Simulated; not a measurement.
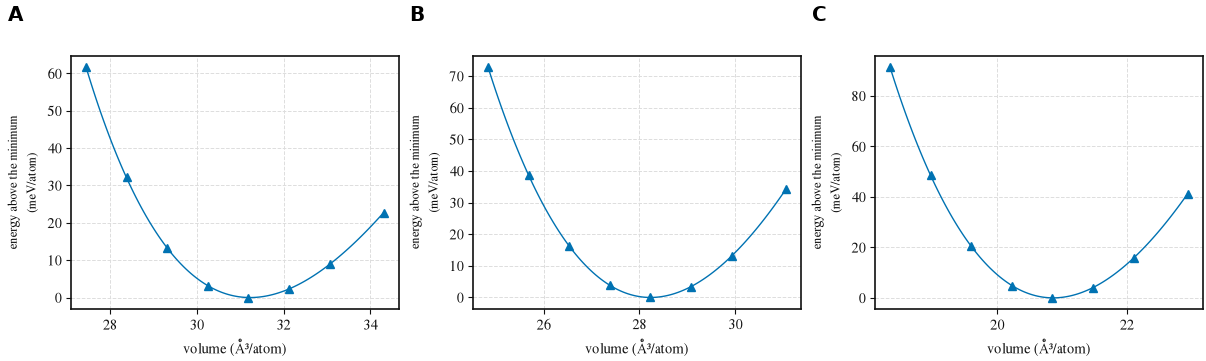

Each panel shows the energy above the minimum against volume for one of these solids: GaP, P6_3mc (No. 186); InBi, P4/nmm (No. 129); Sr₃SbN, Pm-3m (No. 221).

How it was computed, with an electronic-structure code: third-order Birch-Murnaghan fit to density functional energies at scaled volumes of the given relaxed cell, shape and atoms relaxed at each volume (as far as symmetry leaves them free); energies count from the fitted minimum; plane waves with PAW datasets, Γ-centred k mesh. Level: PBE, no spin polarisation.

Which panel belongs to which solid?

Answer. A is InBi (energy above the minimum from −0.1 meV/atom to 61.6 meV/atom, V0 31.23 Å³/atom, B0 30.8 GPa); B is Sr₃SbN (energy above the minimum from 0.0 meV/atom to 72.8 meV/atom, V0 28.23 Å³/atom, B0 45.9 GPa); C is GaP (energy above the minimum from 0.0 meV/atom to 91.3 meV/atom, V0 20.86 Å³/atom, B0 76.3 GPa).

For GaP, limits of the calculation: odd k mesh can miss points on the zone edge.

For Sr₃SbN, limits of the calculation: a crossing between the sampled k points may be missed; the gap is small or closes, and spin-orbit coupling could change it.

Wall-clock times, where recorded: PBE single point (7 runs, 5 atoms), 6.8 to 10 s each; PBE cell relaxation (3 runs, 4 to 5 atoms), 29 s to 2.4 min each; PBE fixed-volume relaxation (14 runs, 4 atoms), 15 s to 2.2 min each. They ran on one thread of Arm Neoverse V2. This isn't a like-for-like benchmark. The hosts were shared, and the program was a development build.
